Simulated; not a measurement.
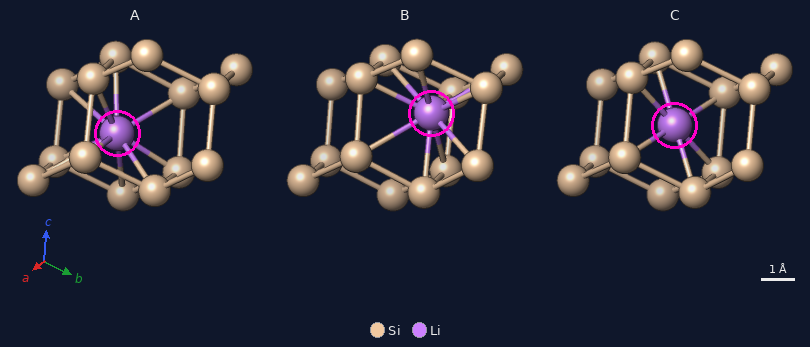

3 geometries from a converged minimum-energy path of a defect cell of composition LiSi32 (33 atoms in the cell), shuffled. A ball-and-stick model of the atoms within 4.2 Å of the middle of the path, seen slightly off an axis. The moving atom is ringed, with any periodic copies. Bonds to atoms that aren't drawn are left out.

Theory: DFT PBE, scalar-relativistic, plane waves, PAW. Run with plane-wave cutoff 420 eV; k-point mesh 2 × 2 × 2; Gaussian smearing 0.02 eV; 5 movable images; climbing image.

> Which of them lies highest in energy?

C. In order along the path, whose images run from 0 to 6: B (image 0, 0.00 eV), C (image 3, +0.58 eV), A (image 5, +0.16 eV). The Li atom travels furthest, 2.37 Å from end to end, along [−1 −1 −1], on a straight line. At the highest image its nearest neighbour (Si) is 2.36 Å away, against 2.45 Å at the start, and the surrounding atoms stand up to 0.05 Å off the mean of their end positions.

Timing: a run of the PBE path search behind this (33 atoms in its input) took 88 s of wall time on 4 threads of Intel Xeon 6975P-C (Granite Rapids), with a peak memory of 2.8 GiB. The host was shared, so the time is rough. The program was a development build.
